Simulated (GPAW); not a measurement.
# Ti (P6/mmm) in GPAW: convergence with k mesh

Aim: find how far k mesh must go before the results for Ti settle, at PBE. This setting moves, with any that are tied to it; all else stays.

Program: GPAW 26.7.0. These are calculated values, not measurements. Logs are shortened: lines on timing, memory, paths and dates and some standing lists are left out, and cuts for length are marked. The log counts tension as positive stress, the text compression.

## Step 1: The crystal as given

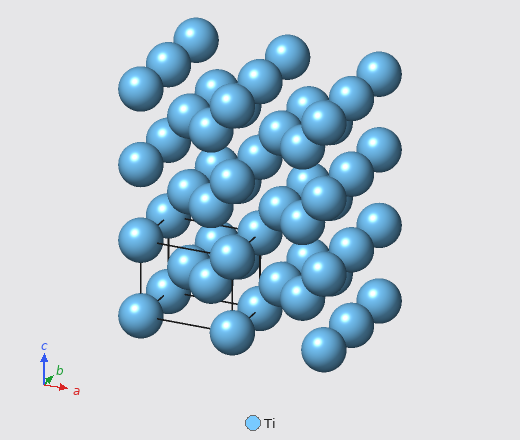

The structure, seen slightly off an axis (titanium blue).

This isn't the form of Ti at room conditions, which is hcp.

## Step 2: With k mesh 2 × 2 × 3

File run.py:

```python
import json
import numpy as np
from ase.dft.bandgap import bandgap
from ase.io import read, write
from ase.units import GPa
from gpaw import GPAW, PW

atoms = read('Ti.xyz')

calc = GPAW(mode=PW(450),
            xc='PBE',
            kpts={'size': (2, 2, 3), 'gamma': True},
            occupations={'name': 'fermi-dirac', 'width': 0.05},
            nbands=34,
            convergence={'density': 1e-05, 'energy': 1e-05},
            maxiter=150,
            txt='gpaw.txt')
atoms.calc = calc
energy = atoms.get_potential_energy()
forces = atoms.get_forces()
stress = atoms.get_stress()
calc.write('gs.gpw')
write('result.traj', atoms)
print(f'Energy: {energy:.6f} eV')
print('Forces (eV/A):')
print(forces.round(4))
print('Stress (GPa):', (stress / GPa).round(3))
print('Fermi level:', round(calc.get_fermi_level(), 4), 'eV')
print(f'Gap: {bandgap(calc)[0]:.4f} eV, direct: {bandgap(calc, direct=True)[0]:.4f} eV')

size = (4, 4, 6)
dense = calc.fixed_density(kpts={'size': size, 'gamma': True}, update_fermi_level=True,
                           convergence={'bands': 'CBM+2.0', 'eigenstates': 1e-7}, txt='dense.txt')
ef = dense.get_fermi_level()
index = np.round(dense.get_bz_k_points() * size).astype(int) % size
recip = 2 * np.pi * atoms.cell.reciprocal()
sheets = []
for s, e_kn in enumerate(dense.eigenvalues()):
    for n in range(e_kn.shape[1] - 2):
        if e_kn[:, n].min() < ef < e_kn[:, n].max():
            e = np.empty(size)
            e[tuple(index.T)] = e_kn[dense.get_bz_to_ibz_map(), n] - ef
            de = np.array([(np.roll(e, -1, c) - np.roll(e, 1, c)) * size[c] / 2 for c in range(3)])
            v = np.linalg.norm(np.einsum('vc,cxyz->vxyz', np.linalg.inv(recip), de), axis=0)
            w = np.exp(-(e / 0.1)**2) / (0.1 * np.pi**0.5)
            sheets.append({'spin': s, 'band': n, 'filled': (e < 0).mean(), 'dos': w.mean(), 'bottom': e.min(), 'top': e.max(),
                           'velocity': (w * v).sum() / w.sum() * 1.519267e5, 'slice': e[:, :, 0].round(3).tolist()})
            print(f'spin {s} band {n}: filled share {sheets[-1]["filled"]:.3f}, from {e.min():.3f} to {e.max():.3f} eV,',
                  f'{w.mean():.3f} states/eV, mean velocity {sheets[-1]["velocity"]:.3e} m/s')
print('Fermi level on the dense mesh:', round(ef, 4), 'eV,', len(sheets), 'sheets')
json.dump({'ef': ef, 'sheets': sheets}, open('fermi.json', 'w'))
```

File Ti.xyz:

```xyz
3
Lattice="4.5673748306 0.0000000000 0.0000000000 -2.2836874153 3.9554626319 0.0000000000 0.0000000000 0.0000000000 2.8262442700" Properties=species:S:1:pos:R:3 pbc="T T T"
Ti     2.2836874155      1.3184875438      1.4131221350
Ti    -0.0000000002      2.6369750881      1.4131221350
Ti     0.0000000000      0.0000000000      0.0000000000
```

Potentials or basis: GPAW PAW data sets (gpaw-data 1.2.1), pw.

Started as:

```sh
OMP_NUM_THREADS=1 python run.py
```

It took 20 s on 1 thread of Arm Neoverse N1, shared host; peak memory 0.17 GiB.

Results:

```
Free energy : -19.9439 eV
Pressure    : -1.7 GPa
```

## Step 3: With k mesh 3 × 3 × 4

Changes to run.py since step 2:

```diff
@@ -11,3 +11,3 @@
             xc='PBE',
-            kpts={'size': (2, 2, 3), 'gamma': True},
+            kpts={'size': (3, 3, 4), 'gamma': True},
             occupations={'name': 'fermi-dirac', 'width': 0.05},
@@ -30,3 +30,3 @@
 
-size = (4, 4, 6)
+size = (6, 6, 6)
 dense = calc.fixed_density(kpts={'size': size, 'gamma': True}, update_fermi_level=True,
```

Ti.xyz is that of step 2.

Potentials or basis: GPAW PAW data sets (gpaw-data 1.2.1), pw.

Started as:

```sh
OMP_NUM_THREADS=1 python run.py
```

Run time: 34 s. Hardware: 1 thread of Arm Neoverse N1, shared host; peak memory 0.18 GiB.

Results:

```
Free energy            : -20.0229 eV
Pressure               : -0.1 GPa
Band gap on the k mesh : none (metal or under the smearing width)
```

## Step 4: With k mesh 3 × 3 × 5

Changes to run.py since step 3:

```diff
@@ -11,3 +11,3 @@
             xc='PBE',
-            kpts={'size': (3, 3, 4), 'gamma': True},
+            kpts={'size': (3, 3, 5), 'gamma': True},
             occupations={'name': 'fermi-dirac', 'width': 0.05},
@@ -30,3 +30,3 @@
 
-size = (6, 6, 6)
+size = (6, 6, 8)
 dense = calc.fixed_density(kpts={'size': size, 'gamma': True}, update_fermi_level=True,
```

Ti.xyz is that of step 3.

Started as:

```sh
OMP_NUM_THREADS=1 python run.py
```

Run time: 38 s. Hardware: 1 thread of Arm Neoverse N1, shared host; peak memory 0.19 GiB.

Results (log left out):

* Free energy: -19.9841 eV
* Pressure: 0.4 GPa
* Band gap on the k mesh: none (metal or under the smearing width)

## Step 5: With k mesh 4 × 4 × 6

Changes to run.py since step 4:

```diff
@@ -11,3 +11,3 @@
             xc='PBE',
-            kpts={'size': (3, 3, 5), 'gamma': True},
+            kpts={'size': (4, 4, 6), 'gamma': True},
             occupations={'name': 'fermi-dirac', 'width': 0.05},
@@ -30,3 +30,3 @@
 
-size = (6, 6, 8)
+size = (6, 6, 10)
 dense = calc.fixed_density(kpts={'size': size, 'gamma': True}, update_fermi_level=True,
```

Ti.xyz is that of step 4.

Started as:

```sh
OMP_NUM_THREADS=1 python run.py
```

Wall time 53 s (1 thread of Arm Neoverse N1, shared host); peak memory 0.2 GiB.

Results (log left out):

```
Free energy            : -19.9492 eV
Pressure               : 0.3 GPa
Band gap on the k mesh : none (metal or under the smearing width)
```

## Step 6: With k mesh 5 × 5 × 7

Changes to run.py since step 5:

```diff
@@ -11,3 +11,3 @@
             xc='PBE',
-            kpts={'size': (4, 4, 6), 'gamma': True},
+            kpts={'size': (5, 5, 7), 'gamma': True},
             occupations={'name': 'fermi-dirac', 'width': 0.05},
@@ -30,3 +30,3 @@
 
-size = (6, 6, 10)
+size = (8, 8, 12)
 dense = calc.fixed_density(kpts={'size': size, 'gamma': True}, update_fermi_level=True,
```

Ti.xyz is that of step 5.

Potentials or basis: GPAW PAW data sets (gpaw-data 1.2.1), pw.

Started as:

```sh
OMP_NUM_THREADS=1 python run.py
```

It took 81 s on 1 thread of Arm Neoverse N1, shared host; peak memory 0.22 GiB.

Results (log left out):

* Free energy: -19.9319 eV
* Pressure: 0.6 GPa
* Band gap on the k mesh: none (metal or under the smearing width)

## Step 7: With k mesh 6 × 6 × 9

Changes to run.py since step 6:

```diff
@@ -11,3 +11,3 @@
             xc='PBE',
-            kpts={'size': (5, 5, 7), 'gamma': True},
+            kpts={'size': (6, 6, 9), 'gamma': True},
             occupations={'name': 'fermi-dirac', 'width': 0.05},
@@ -30,3 +30,3 @@
 
-size = (8, 8, 12)
+size = (10, 10, 14)
 dense = calc.fixed_density(kpts={'size': size, 'gamma': True}, update_fermi_level=True,
```

Ti.xyz is that of step 6.

Started as:

```sh
OMP_NUM_THREADS=1 python run.py
```

Run time: 2.1 min. Hardware: 1 thread of Arm Neoverse N1, shared host; peak memory 0.27 GiB.

Results (log left out):

- Free energy: -19.9389 eV
- Pressure: 0.6 GPa
- Band gap on the k mesh: none (metal or under the smearing width)

## Step 8: With k mesh 7 × 7 × 10

Changes to run.py since step 7:

```diff
@@ -11,3 +11,3 @@
             xc='PBE',
-            kpts={'size': (6, 6, 9), 'gamma': True},
+            kpts={'size': (7, 7, 10), 'gamma': True},
             occupations={'name': 'fermi-dirac', 'width': 0.05},
@@ -30,3 +30,3 @@
 
-size = (10, 10, 14)
+size = (12, 12, 16)
 dense = calc.fixed_density(kpts={'size': size, 'gamma': True}, update_fermi_level=True,
```

Ti.xyz is that of step 7.

Potentials or basis: GPAW PAW data sets (gpaw-data 1.2.1), pw.

Started as:

```sh
OMP_NUM_THREADS=1 python run.py
```

gpaw.txt:

```text
__  _  _
 | _ |_)|_||  |
 |__||  | ||/\| - 26.7.0

Input parameters:
  mode=PW(ecut=450.00000000000006),
  convergence={'density': 1e-05, 'energy': 1e-05},
  kpts=MonkhorstPack(size=(7, 7, 10), gamma=True),
  maxiter=150,
  nbands=34,
  occupations=Occupations(name='fermi-dirac', width=0.05),
  xc=XC(name='PBE')

Diagonalizing LCAO Hamiltonian
Converting LCAO to pw mode

         Ti
             Ti

       Ti

Atoms  # Å, Bohr magnetons
|   | symbol |         x |        y |        z |    initial magnetic moments |
|---|--------|-----------|----------|----------|-----------------------------|
| 0 |     Ti |  2.283687 | 1.318488 | 1.413122 | ( 0.0000,  0.0000,  0.0000) |
| 1 |     Ti | -0.000000 | 2.636975 | 1.413122 | ( 0.0000,  0.0000,  0.0000) |
| 2 |     Ti |  0.000000 | 0.000000 | 0.000000 | ( 0.0000,  0.0000,  0.0000) |

Unit cell  # Å
| periodic |         x |        y |        z |  lengths |     angles |
|----------|-----------|----------|----------|----------|------------|
|      yes |  4.567375 | 0.000000 | 0.000000 | 4.567375 |  90.000000 |
|      yes | -2.283687 | 3.955463 | 0.000000 | 4.567375 |  90.000000 |
|      yes |  0.000000 | 0.000000 | 2.826244 | 2.826244 | 120.000000 |

Number of symmetries: 24
Symmetry operations  # r_c * U_cc + t_c -> r_c
|    | kind |            matrix            |
|----|------|------------------------------|
|  0 |  σ   |  1, 1, 0,  0,-1, 0,  0, 0, 1 |
|  1 |  C2  |  1, 1, 0,  0,-1, 0,  0, 0,-1 |
|  2 |  C6  |  1, 1, 0, -1, 0, 0,  0, 0, 1 |
|  3 |  S6  |  1, 1, 0, -1, 0, 0,  0, 0,-1 |
|  4 |  E   |  1, 0, 0,  0, 1, 0,  0, 0, 1 |
|  5 |  σ   |  1, 0, 0,  0, 1, 0,  0, 0,-1 |
|  6 |  σ   |  1, 0, 0, -1,-1, 0,  0, 0, 1 |
|  7 |  C2  |  1, 0, 0, -1,-1, 0,  0, 0,-1 |
|  8 |  σ   |  0, 1, 0,  1, 0, 0,  0, 0, 1 |
|  9 |  C2  |  0, 1, 0,  1, 0, 0,  0, 0,-1 |
| 10 |  C3  |  0, 1, 0, -1,-1, 0,  0, 0, 1 |
| 11 |  S3  |  0, 1, 0, -1,-1, 0,  0, 0,-1 |
| 12 |  C6  |  0,-1, 0,  1, 1, 0,  0, 0, 1 |
| 13 |  S6  |  0,-1, 0,  1, 1, 0,  0, 0,-1 |
| 14 |  σ   |  0,-1, 0, -1, 0, 0,  0, 0, 1 |
| 15 |  C2  |  0,-1, 0, -1, 0, 0,  0, 0,-1 |
| 16 |  σ   | -1, 0, 0,  1, 1, 0,  0, 0, 1 |
| 17 |  C2  | -1, 0, 0,  1, 1, 0,  0, 0,-1 |
| 18 |  C2  | -1, 0, 0,  0,-1, 0,  0, 0, 1 |
| 19 |  i   | -1, 0, 0,  0,-1, 0,  0, 0,-1 |
| 20 |  C3  | -1,-1, 0,  1, 0, 0,  0, 0, 1 |
| 21 |  S3  | -1,-1, 0,  1, 0, 0,  0, 0,-1 |
| 22 |  σ   | -1,-1, 0,  0, 1, 0,  0, 0, 1 |
| 23 |  C2  | -1,-1, 0,  0, 1, 0,  0, 0,-1 |

BZ-sampling:
  Number of BZ points: 490
  Number of IBZ points: 48

  Monkhorst-Pack size: [7, 7, 10]
  Monkhorst-Pack shift: [0.0, 0.0, 0.05]

K-points  # in reciprocal-cell coordinates
|     |                                coordinates |     weight |
|-----|--------------------------------------------|------------|
|   0 | (  0.00000000,   0.00000000,   0.00000000) | 0.00204082 |
|   1 | (  0.00000000,   0.00000000,   0.10000000) | 0.00408163 |
|   2 | (  0.00000000,   0.00000000,   0.20000000) | 0.00408163 |
|   3 | (  0.00000000,   0.00000000,   0.30000000) | 0.00408163 |
|   4 | (  0.00000000,   0.00000000,   0.40000000) | 0.00408163 |
|   5 | (  0.00000000,   0.00000000,   0.50000000) | 0.00204082 |
|   6 | (  0.14285714,   0.00000000,   0.00000000) | 0.01224490 |
|   7 | (  0.14285714,   0.00000000,   0.10000000) | 0.02448980 |
|   8 | (  0.14285714,   0.00000000,   0.20000000) | 0.02448980 |
|   9 | (  0.14285714,   0.00000000,   0.30000000) | 0.02448980 |
| ... |                                            |            |
|  47 | (  0.42857143,   0.42857143,   0.50000000) | 0.01224490 |

Plane wave coefficients: 1120
Cutoff: 450.00000000000006 eV

Spin-components: 1 (collinear spins)
Bands:           34
Projectors:      18
Spin-degeneracy: 2
Datatype:        complex128

Parallelization:
  kpt:    1
  domain: 1
  band:   1

Density:
  Valence electrons: 36.0
  Components: 1
  Grid points: [24 24 14]
  Charge: 0.0  # |e|

Potential:
  Grid points: [24 24 14]

species:
  Ti:
    name:    Titanium
    Z:       22.0
    valence: 12
    core:    10
    charge:  0.0  # [|e|]
    compensation charges:
      type: gauss
      rc: 0.38  # [Å]
      lmax: 2
    cutoffs:
      filter: 2.23  # [Å]
      core: 1.02  # [Å]
    projectors
    | kind |    occ | energy [eV] | rcut [Å] |
    |------|--------|-------------|----------|
    |   3s |  2.000 |     -62.623 |    1.270 |
    |   4s |  2.000 |      -4.466 |    1.270 |
    |   3p |  6.000 |     -38.862 |    1.058 |
    |   4p |  0.000 |      -1.466 |    1.058 |
    |   3d |  2.000 |      -4.258 |    1.058 |
    |    d |        |      22.953 |    1.058 |

    Using partial waves for Ti as LCAO basis

Reference energy: -69672.042845  # eV

eigensolver:
  PPCG
  Converge bands: occupied
  niter=2

density mixing:
  MSR1-Mixer
  Pratt-step length: 0.05
  Maximum mixing coefficient: 0.75
  Old densities: 10
  SVD Regularization: 0.005
  Good broyden scale: 1.0
  Trust region scale: 1.0
  Backstep threshold: 4.0
  History deletion threshold: 6.0
  Fourier metric: weight=20.0, sigma=0.015

occupation numbers:
  Fermi-Dirac:
    width: 0.0500  # eV

poisson solver:
  ecut: 3600.0000000000005  # eV

xc functional:
  name: PBE with 2 nearest neighbor stencil

convergence criteria:
- Maximum integral of absolute [dens]ity change: 1e-05 electrons / valence electron
- Maximum [total energy] change in last 3 cyles: 1e-05 eV / valence electron
- Maximum integral of absolute [eigenst]ate change: 4e-08 eV^2 / valence electron
maximum number of iterations: 150

SCF iterations
|iter     | |      energy | eigst |  dens |
|---------|-|-------------|-------|-------|
|iter:   1| |  -20.695923 | -0.20 |       |
|iter:   2| |  -20.521098 | -2.53 | -1.23 |
|iter:   3| |  -20.650445 | -1.06 | -1.27 |
|iter:   4| |  -20.056568 | -1.77 | -1.20 |
|iter:   5| |  -19.931179 | -2.77 | -1.45 |
|iter:   6| |  -19.950586 | -2.77 | -1.91 |
|iter:   7| |  -19.933155 | -3.26 | -1.98 |
|iter:   8| |  -19.932948 | -4.19 | -2.68 |
|iter:   9| |  -19.932975c| -6.17 | -3.63 |
|iter:  10| |  -19.932991c| -6.66 | -3.98 |
|iter:  11| |  -19.932990c| -7.46c| -4.88 |
|iter:  12| |  -19.932990c| -8.12c| -5.51c|

Converged in 12 steps
Energy contributions relative to reference atoms: (reference = -69672.042845)

Energy contributions:
  Kinetic:          19.525794
  Coulomb:         -18.246902
  Zero:             -0.062250
  External:          0.000000
  Xc:              -21.138311
  Entropy:          -0.022644
  Spinorbit:         0.000000
  ----------------------------
  Free energy:     -19.944312
  Extrapolated:    -19.932990

dipole moment: (-7.279410, -12.608308, -9.008847)  # |e|*Ang

Fermi level: 8.644
Eigenvalues  # (at kpt = [0.000, 0.000, 0.000])
| band index |      eig [eV] | occ [0-2] |
|------------|---------------|-----------|
|          0 |       -48.199 |     2.000 |
|        ... |               |           |
|         11 |       -23.827 |     2.000 |
|         12 |         2.551 |     2.000 |
|         13 |         6.693 |     2.000 |
|         14 |         7.929 |     2.000 |
|         15 |         7.929 |     2.000 |
|         16 |         8.025 |     2.000 |
[... 8 lines left out ...]
|         25 |        10.568 |     0.000 |
|         26 |        12.419 |     0.000 |
|        ... |               |           |
|         33 |        18.154 |     0.000 |

No gap
No difference between direct/indirect transitions

Forces  # eV/Ang
|        x |        y |       z |
|----------|----------|---------|
| -0.00000 |  0.00000 | 0.00000 |  # Ti   0
|  0.00000 |  0.00000 | 0.00000 |  # Ti   1
|  0.00000 | -0.00000 | 0.00000 |  # Ti   2

Stress tensor  # eV/Ang^3
|         x |         y |         z |
|-----------|-----------|-----------|
| -0.003592 | -0.000000 |  0.000000 |
| -0.000000 | -0.003592 |  0.000000 |
|  0.000000 |  0.000000 | -0.002420 |

# Writing to gs.gpw (mode='')
```

It took 3 min on 1 thread of Arm Neoverse N1, shared host; peak memory 0.33 GiB.

Results:

```
Free energy            : -19.9443 eV
Pressure               : 0.5 GPa
Band gap on the k mesh : none (metal or under the smearing width)
```

## Step 9: Result

| k mesh | energy less the tightest run, at zero smearing (meV/atom) | pressure (GPa) | SCF cycles | CPU time (s) | peak memory (GiB) |
| --- | --- | --- | --- | --- | --- |
| 2 × 2 × 3 | -0.99 | -1.74 | 11 | 20 | 0.17 |
| 3 × 3 × 4 | -25.12 | -0.07 | 12 | 34 | 0.18 |
| 3 × 3 × 5 | -11.63 | 0.36 | 12 | 38 | 0.19 |
| 4 × 4 × 6 | -1.78 | 0.34 | 12 | 53 | 0.2 |
| 5 × 5 × 7 | 5.16 | 0.61 | 12 | 81 | 0.22 |
| 6 × 6 × 9 | 2.40 | 0.63 | 12 | 120 | 0.27 |
| 7 × 7 × 10 | 0.00 | 0.51 | 12 | 180 | 0.33 |

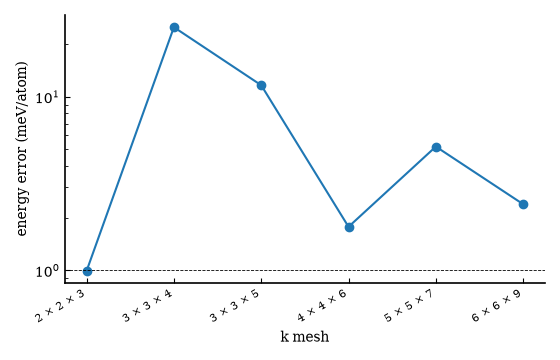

Size of the energy error against the tightest run, which is left out; errors under 0.01 meV/atom are drawn at 0.01, and the dashed line marks 1 meV/atom.

Not settled before the last step: the energy (to 1 meV/atom), the pressure (to 0.1 GPa). Meshes of other sizes hit other points, so gaps and Fermi surfaces needn't settle smoothly. The tightest run that finished is the yardstick and may itself not be fully converged.

Caveats: the cutoff is short for stress and forces, so pressures can be off by a GPa or more.
